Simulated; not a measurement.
**Single-point calculation, with input and output: GdS (part 1 of 3)**

GdS (Fm-3m, 2 atoms in the cell), computed with DFT, LDA, PAW with the program's default frozen-core files, scalar-relativistic.

The structure derives from a Materials Project entry. The run did not end well. It belongs to a series of runs on one base structure; here: total moment held at 2.24 μB, PAW files. Figures and captions count atoms from 1; the log counts them from 0 in places.

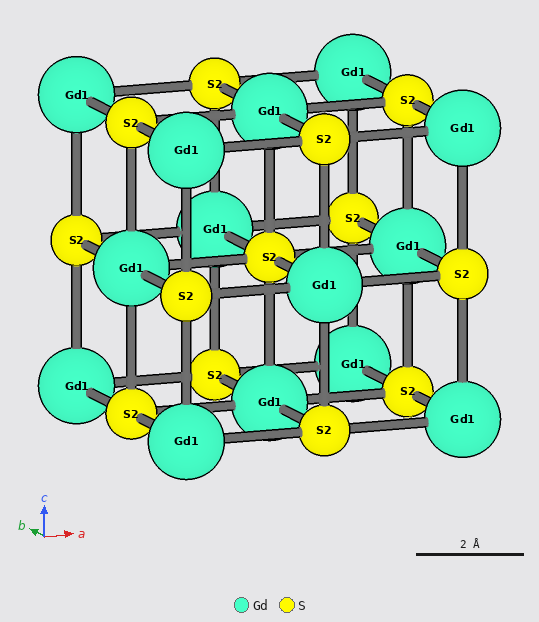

The input geometry (ball-and-stick view of the cell 4 times as large as that of the calculation, set on its symmetry axes, seen slightly off an axis; atoms are numbered from 1 in the order of the input).

### Input
```yaml
crystal:
  lattice:
    - [0.0, 2.7955983963, 2.7955983963]
    - [2.7955983963, 0.0, 2.7955983963]
    - [2.7955983963, 2.7955983963, 0.0]
  atoms:
    - { symbol: Gd, position: [0.0, 0.0, 0.0], spin: 2.24 }
    - { symbol: S, position: [0.5, 0.5, 0.5] }
magnetization:
  spin_polarized: true
  initial_magnetization: 2.24
  spin_locking: { lock_magnetization: hard }
kpoints:
  mp_grid: { grid: [12, 12, 12] }
scf:
  occupations: { method: fermi_dirac, width: 0.05 }
hamiltonian:
  xc: lda
  pseudopotentials: { kind: paw }
output:
  forces: true
  stress: true
  eigenvalues: true
  write_density: true
  write_potential: true
  elf: true
  volumetric_format: npy
```

Hardware: 1 thread of Arm Neoverse V1, 24 GiB of memory available, shared host.

Command:
```bash
dft run input.yaml --threads 1 --pin off --max-ram 3072MiB --backend cpu --events-out ev --progress --plain --runs-dir out
```

### What the program printed
```
Warning: where an SCF of this run starts from atoms to list the orders of its open shells, Gd (site 0, from 0) starts with 6.64 μB on its 4f shell, in the place of the 2.24 μB that the deck gives it: an open f shell starts with all that it can hold by Hund's first rule. To start from spheres of the given moment, type scf.initial_density.shell_occupations: []
Warning: output.stress: scf.convergence.dr2_threshold = 1e-7 eV (the SCF's general default) is looser than the 2e-10 eV advised for a printed stress (1e-10 eV for each atom of the cell: 2). What an SCF threshold leaves in a stress goes as its square root, and in the free energy as the threshold itself, and one threshold admits the most on a small cell: of the crystals measured, under no hybrid functional and no lock of the moments, on runs that ended without the residual-converged pass, on stresses that held no estimate of that error, the worst erred by over 100 MPa in a component at 1e-7 eV an atom and by under 5 at 1e-10. Set scf.convergence.dr2_threshold to 2e-10 eV or tighter. The threshold is an SCF's pass mark: one that does not reach it within its budget of iterations ends unconverged, or closes short of it on a stop that the run arms, and scf.convergence.dr2_threshold's page says what that costs each kind of run
band count auto-derived: 19 (N_el = 24.0; filled up to band 14; 18 by the electrons, moments and atoms)
Engine: dft, aarch64-unknown-linux-gnu
Pseudopotentials: kind: paw
Pseudopotential: Gd, paw, valence charge 18, recommended cutoff 420 eV (normal), Gd.paw
Pseudopotential: S, paw, valence charge 6, recommended cutoff 420 eV (normal), S.paw
Functional definition: SPW92
  exchange = slater_x
  correlation = pw_c
Crystal: 2 atoms, lattice volume = 43.697 Å³
Basis set: ecut = 420 eV, 869 PW (Γ)
Bands: 19, of which v1, the nominal top of the filled ones, is band 12 counted from 1 (11 counted from 0)
Symmetry: 48 space group operations
Space group: Fm-3m (ITA 225), of the structure as read, at distance tolerance 3.5e-5 Å
Magnetic group: BNS 225.116 (UNI 1618), of the structure as read, at distance tolerance 3.5e-5 Å
k-points: 72 of 1728
Non-local potential: Gd, projectors of the file, l = 0: 3, l = 1: 2, l = 2: 2, l = 3: 3
Non-local potential: S, projectors of the file, l = 0: 2, l = 1: 2, l = 2: 2
PAW form: soft (Blöchl's): semilocal exchange-correlation on the pseudo side does not see the compensation charge
PAW frozen core: Gd, regenerated for the run's functional, and the local potential with it (the file was generated under x = pbe(κ = 0.804, μ = 0.2195149727645171), c = pbe(β = 0.06672455060314922))
PAW frozen core: S, regenerated for the run's functional, and the local potential with it (the file was generated under x = pbe(κ = 0.804, μ = 0.2195149727645171), c = pbe(β = 0.06672455060314922))
PAW one-centre angular grid: Gd, 590 points (default); XC on 64 Gauss nodes
PAW one-centre angular grid: S, 110 points (default); XC on 64 Gauss nodes
Initial density: superposition of atomic densities (chi_scale 0.1, normalization cell, long waves kept (reshape's long-wave potential 0.00 eV rms))
Starting moments: Σ|m| = 2.24 μB on 1 of 2 sites
Initial wavefunctions: pseudopotential atomic-orbital guess
Functional: x = slater, c = lda
```

The run behind this (2 atoms in its input) was stopped at its time limit after 12 min of wall time on one thread of Arm Neoverse V1. The machine was shared, and the program was a development build.
